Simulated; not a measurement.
## Geometry relaxation, with input and output: TiO (part 2 of 2)

Continued. System: TiO (C2/m, 10 atoms in the cell). Method: DFT PBEsol, scalar-relativistic, plane waves, PAW, no spin polarisation; cutoff 420 eV, 10×10×8 k-mesh, Gaussian smearing of 0.1 eV. The structure derives from an entry of the Crystallography Open Database.

Geometry of the input (Å; fractional positions):
```
4.6016  -2.0613  0.0034
4.6016  2.0613  0.0034
-1.7336  0.0000  5.5078
Ti 0.0000  0.0000  0.5000
Ti 0.3354  0.3354  0.1710
Ti 0.6646  0.6646  0.8290
Ti 0.3484  0.3484  0.6760
Ti 0.6516  0.6516  0.3240
O  0.1697  0.1697  0.3426
O  0.8303  0.8303  0.6574
O  0.1701  0.1701  0.8324
O  0.8299  0.8299  0.1676
O  0.5000  0.5000  -0.0000
```

Output, continued
```
--- Forces (eV/Å), atoms counted from 1 ---
  atom   1  Ti     0.00000000     0.00000000     0.00000000
  atom   2  Ti    -0.00298887     0.00000000    -0.00232947
  atom   3  Ti     0.00298887     0.00000000     0.00232947
  atom   4  Ti    -0.00067457     0.00000000    -0.00036251
  atom   5  Ti     0.00067457     0.00000000     0.00036251
  atom   6  O     -0.00048512     0.00000000     0.00161216
  atom   7  O      0.00048512     0.00000000    -0.00161216
  atom   8  O     -0.00268375     0.00000000     0.00128830
  atom   9  O      0.00268375     0.00000000    -0.00128830
  atom  10  O      0.00000000     0.00000000     0.00000000
  max |Σ_I F_I| component: 4.34e-19 eV/Å
--- Stress (GPa, compression-positive) ---
       -0.010845       0.000000      -0.008569
        0.000000       0.012685       0.000000
       -0.008569       0.000000      -0.004083
  P = ⅓ Tr σ = -0.0007 GPa (-0.007 kbar)
--- Band table (eV; the first three rows and the last of 227) ---
  k-point 0: bands = ["-42.3278", "-42.2505", "-42.1652", "-42.1651", "-41.6878", "-19.1863", "-18.9997", "-18.9537", "-18.7982", "-18.7690", "-18.7580", "-18.7355", "-18.7134", "-18.6051", "-18.5758", "-18.4466", "-18.2533", "-18.2346", "-18.1579", "-17.6610", "-6.2348", "-5.4689", "-5.3162", "-5.2513", "-4.6128", "7.3076", "7.5752", "7.6856", "7.7154", "7.8543", "8.1551", "8.3614", "8.9108", "8.9684", "9.1256", "9.2608", "9.7047", "10.1759", "10.4030", "10.4541", "12.1729", "12.8662", "14.2585", "14.6956", "14.7170", "14.8631", "15.5167", "15.8267", "16.1045", "16.2080", "16.3382", "16.6248", "16.8450", "17.0077", "17.2099"]
  k-point 1: bands = ["-42.3252", "-42.2525", "-42.1704", "-42.1606", "-41.6877", "-19.1707", "-18.9882", "-18.9507", "-18.8080", "-18.7898", "-18.7405", "-18.7242", "-18.7129", "-18.6166", "-18.5733", "-18.4487", "-18.2662", "-18.2433", "-18.1573", "-17.6612", "-6.2009", "-5.4747", "-5.3307", "-5.2496", "-4.6297", "7.3567", "7.5952", "7.7046", "7.8019", "7.8659", "8.1640", "8.3775", "8.7977", "9.0416", "9.0645", "9.3052", "9.6119", "10.1603", "10.3095", "10.3551", "12.2591", "12.9729", "14.2599", "14.6965", "14.7083", "14.9384", "15.5514", "15.8316", "15.9809", "16.1322", "16.3706", "16.7159", "16.8716", "16.9201", "17.1059"]
  k-point 2: bands = ["-42.3180", "-42.2585", "-42.1748", "-42.1577", "-41.6876", "-19.1272", "-18.9619", "-18.9423", "-18.8265", "-18.8158", "-18.7238", "-18.7116", "-18.6993", "-18.6492", "-18.5672", "-18.4539", "-18.2997", "-18.2646", "-18.1556", "-17.6616", "-6.1070", "-5.5023", "-5.3715", "-5.2380", "-4.6709", "7.4985", "7.6587", "7.7746", "7.8965", "7.9723", "8.2116", "8.4127", "8.6703", "8.9071", "9.0520", "9.4186", "9.4421", "9.9393", "10.1181", "10.2346", "12.4163", "13.2406", "14.2974", "14.6687", "14.6774", "15.1389", "15.6154", "15.7999", "15.8303", "16.0024", "16.4454", "16.6166", "16.8438", "16.9177", "17.0780"]
  k-point 226: bands = ["-42.2925", "-42.2492", "-42.1959", "-42.1693", "-41.6905", "-19.0405", "-18.9407", "-18.9080", "-18.8841", "-18.8759", "-18.7466", "-18.6778", "-18.6657", "-18.5888", "-18.5629", "-18.4117", "-18.3942", "-18.2735", "-18.2444", "-17.6612", "-5.6833", "-5.5823", "-5.5403", "-5.2921", "-4.7621", "7.2012", "7.3965", "7.9441", "7.9536", "8.1116", "8.1869", "8.7277", "8.7807", "9.0899", "9.4080", "9.4432", "9.6168", "9.8165", "9.9563", "9.9818", "12.3355", "13.4305", "13.5283", "13.9202", "14.2579", "14.7468", "14.9671", "15.9775", "16.0481", "16.8235", "16.8272", "17.0598", "17.0832", "17.1409", "17.2634"]
--- Relaxed structure (4 steps of the walk, 4 accepted, 1 SCFs on fresh bases) ---
  F+E_penalty+E_count = -15187.44222034 eV   max|allowed force component| = 2.989e-3 eV/Å   (the final SCF, on the basis selected at the relaxed cell)
  cell:  # Å, volume = 104.3495 Å³
    - [4.603917955404862, -2.0614637735549737, 0.008501333221078568]
    - [4.603917955404862, 2.0614637735549737, 0.008501333221078568]
    - [-1.7284181768437012, 5.638132670642571e-33, 5.49420544235356]
  atoms:
    - { symbol: Ti, position: [-1.3877787807814457e-17, -1.3877787807814457e-17, 0.49999999999999994] }
    - { symbol: Ti, position: [0.3353004775265006, 0.3353004775265006, 0.16985887810253877] }
    - { symbol: Ti, position: [0.6646995224734995, 0.6646995224734995, 0.8301411218974609] }
    - { symbol: Ti, position: [0.34799155344953386, 0.34799155344953386, 0.6759359034486943] }
    - { symbol: Ti, position: [0.652008446550466, 0.652008446550466, 0.32406409655130547] }
    - { symbol: O, position: [0.1693445540515074, 0.1693445540515074, 0.34170455023318147] }
    - { symbol: O, position: [0.8306554459484927, 0.8306554459484927, 0.6582954497668184] }
    - { symbol: O, position: [0.1695968376602417, 0.1695968376602417, 0.8319586121927229] }
    - { symbol: O, position: [0.8304031623397585, 0.8304031623397585, 0.168041387807277] }
    - { symbol: O, position: [0.5, 0.5, -2.168404344971009e-19] }
```

Trajectory as extended XYZ (Å, eV, eV/Å), 5 frames, from step=1 to step=5
```
10
Lattice="4.6016 -2.0613 0.0034 4.6016 2.0613 0.0034 -1.7336 0.0000 5.5078" Properties=species:S:1:pos:R:3:forces:R:3 step=1 energy=-15187.44114 pressure_GPa=-0.27
Ti   -0.8668    0.0000    2.7539    0.0000   0.0000   0.0000
Ti    2.7903    0.0000    0.9443    0.0253   0.0000  -0.0479
Ti    4.6794    0.0000    4.5705   -0.0253   0.0000   0.0479
Ti    2.0346    0.0000    3.7260   -0.0146   0.0000   0.0221
Ti    5.4351    0.0000    1.7888    0.0146   0.0000  -0.0221
O     0.9676    0.0000    1.8884   -0.0131   0.0000  -0.0273
O     6.5020    0.0000    3.6264    0.0131   0.0000   0.0273
O     0.1225    0.0000    4.5858   -0.0027   0.0000  -0.0251
O     7.3472    0.0000    0.9289    0.0027   0.0000   0.0251
O     4.6016    0.0000    0.0034    0.0000   0.0000   0.0000
10
Lattice="4.6043 -2.0611 0.0069 4.6043 2.0611 0.0069 -1.7305 0.0000 5.4986" Properties=species:S:1:pos:R:3:forces:R:3 step=2 energy=-15187.44218 pressure_GPa=-0.08
Ti   -0.8652    0.0000    2.7493    0.0000   0.0000   0.0000
Ti    2.7933    0.0000    0.9434    0.0182   0.0000  -0.0382
Ti    4.6849    0.0000    4.5690   -0.0182   0.0000   0.0382
Ti    2.0376    0.0000    3.7219   -0.0141   0.0000   0.0110
Ti    5.4406    0.0000    1.7905    0.0141   0.0000  -0.0110
O     0.9692    0.0000    1.8840   -0.0116   0.0000  -0.0114
O     6.5090    0.0000    3.6284    0.0116   0.0000   0.0114
O     0.1251    0.0000    4.5787   -0.0064   0.0000  -0.0175
O     7.3531    0.0000    0.9338    0.0064   0.0000   0.0175
O     4.6043    0.0000    0.0069    0.0000   0.0000   0.0000
10
Lattice="4.6037 -2.0614 0.0083 4.6037 2.0614 0.0083 -1.7286 0.0000 5.4949" Properties=species:S:1:pos:R:3:forces:R:3 step=3 energy=-15187.44273 pressure_GPa=0.01
Ti   -0.8643    0.0000    2.7474    0.0000   0.0000   0.0000
Ti    2.7943    0.0000    0.9400   -0.0085   0.0000  -0.0077
Ti    4.6846    0.0000    4.5714    0.0085   0.0000   0.0077
Ti    2.0365    0.0000    3.7206   -0.0101   0.0000  -0.0133
Ti    5.4424    0.0000    1.7908    0.0101   0.0000   0.0133
O     0.9691    0.0000    1.8804   -0.0052   0.0000   0.0077
O     6.5097    0.0000    3.6310    0.0052   0.0000  -0.0077
O     0.1240    0.0000    4.5748   -0.0027   0.0000  -0.0017
O     7.3548    0.0000    0.9366    0.0027   0.0000   0.0017
O     4.6037    0.0000    0.0083    0.0000   0.0000   0.0000
10
Lattice="4.6039 -2.0615 0.0085 4.6039 2.0615 0.0085 -1.7284 0.0000 5.4942" Properties=species:S:1:pos:R:3:forces:R:3 step=4 energy=-15187.44277 pressure_GPa=0.01
Ti   -0.8642    0.0000    2.7471    0.0000   0.0000   0.0000
Ti    2.7938    0.0000    0.9389   -0.0030   0.0000  -0.0023
Ti    4.6856    0.0000    4.5723    0.0030   0.0000   0.0023
Ti    2.0359    0.0000    3.7196   -0.0006   0.0000  -0.0004
Ti    5.4435    0.0000    1.7916    0.0006   0.0000   0.0004
O     0.9687    0.0000    1.8803   -0.0005   0.0000   0.0016
O     6.5107    0.0000    3.6309    0.0005   0.0000  -0.0016
O     0.1236    0.0000    4.5738   -0.0027   0.0000   0.0013
O     7.3558    0.0000    0.9374    0.0027   0.0000  -0.0013
O     4.6039    0.0000    0.0085    0.0000   0.0000   0.0000
10
Lattice="4.6039 -2.0615 0.0085 4.6039 2.0615 0.0085 -1.7284 0.0000 5.4942" Properties=species:S:1:pos:R:3:forces:R:3 step=5 energy=-15187.44222 pressure_GPa=-0.00
Ti   -0.8642    0.0000    2.7471    0.0000   0.0000   0.0000
Ti    2.7938    0.0000    0.9389   -0.0030   0.0000  -0.0023
Ti    4.6856    0.0000    4.5723    0.0030   0.0000   0.0023
Ti    2.0359    0.0000    3.7196   -0.0007   0.0000  -0.0004
Ti    5.4435    0.0000    1.7916    0.0007   0.0000   0.0004
O     0.9687    0.0000    1.8803   -0.0005   0.0000   0.0016
O     6.5107    0.0000    3.6309    0.0005   0.0000  -0.0016
O     0.1236    0.0000    4.5738   -0.0027   0.0000   0.0013
O     7.3558    0.0000    0.9374    0.0027   0.0000  -0.0013
O     4.6039    0.0000    0.0085    0.0000   0.0000   0.0000
```

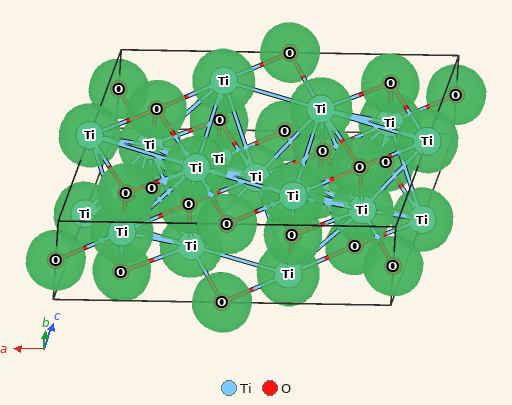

*Isosurface of the valence charge density (pseudo) at 0.8 e/Å³ (green), seen at an oblique angle. Sticks mark near contacts. The outline is the cell set on symmetry axes.*

At this value the density breaks into separate islands; it holds about 75 % of the electrons treated as valence (semicore included). It is pinched off along the Ti–O (1.97 Å), Ti–Ti (2.78 Å), Ti–O (2.03 Å) and Ti–O (2.07 Å) contacts. On the grid the lowest density along these lines, outside the cores, is 0.64 e/Å³ (Ti–O, 1.97 Å), 0.24 e/Å³ (Ti–Ti, 2.78 Å), 0.55 e/Å³ (Ti–O, 2.03 Å) and 0.5 e/Å³ (Ti–O, 2.07 Å). The plotted fields are those of the smooth pseudo-waves, so they aren't physical inside the PAW spheres.

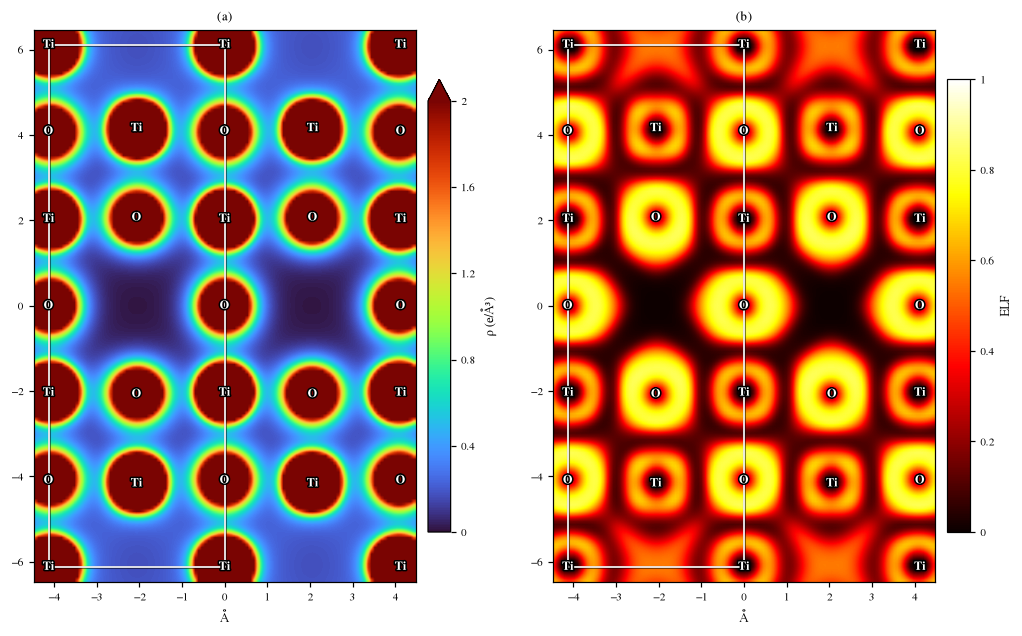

*(a) valence electron density; (b) electron localisation function on the (101) plane of the conventional cell.*

The section cuts through Ti and O sites. Ti–O (2.03 Å): ρ is about 0.55 e/Å³ halfway; the ELF is about 0.15 at the midpoint (no shared pair; the contact is polar). Ti–O (2.05 Å): ρ is about 0.52 e/Å³ halfway; the ELF is about 0.15 at the midpoint (no shared pair; the contact is polar). Ti–Ti (2.84 Å): the density is about 0.23 e/Å³ at the midpoint; the ELF is about 0.25 at the midpoint (no localised pair between them). Away from the nuclei the density in this plane falls to 0.01 e/Å³ at its lowest. The strong features right at Ti lie inside the PAW spheres (semicore, d or f shells) and say nothing about bonding.

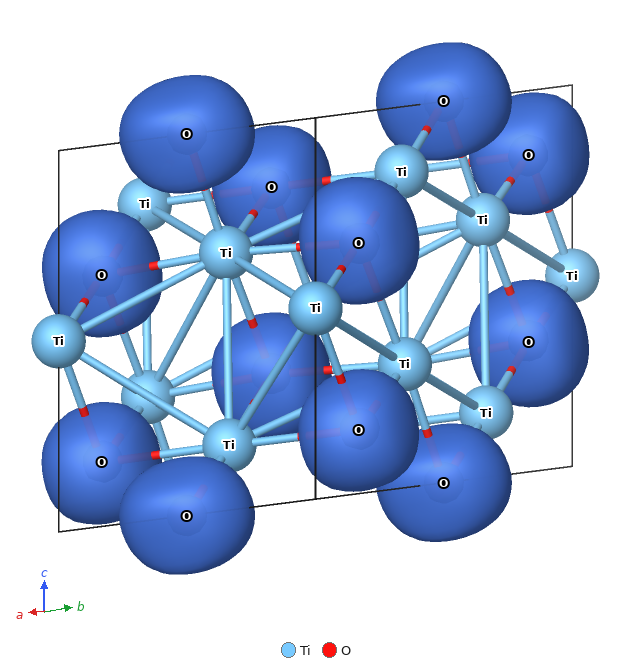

*Isosurface of the electron localisation function at 0.6 (blue), seen along [110]. Core shells and regions of very low density are left out. Sticks mark near contacts. The outline is the cell set on symmetry axes.*

Values along some short contacts: Ti–O (1.97 Å): the ELF is about 0.15 at the midpoint (a polar contact without a shared pair, in a metal). Ti–Ti (2.78 Å): the ELF is about 0.25 at the midpoint (no shared electron pair).

The PBEsol cell relaxation behind this (10 atoms in its input) took 3.6 min of wall time on 2 threads of Arm Neoverse V2, with a peak memory of 1.1 GiB. Command: `dft run input.yaml --threads 2 --pin off --max-ram 5120MiB --backend cpu --events-out ev --progress --plain --runs-dir out`. The host was shared, and the program was a development build.
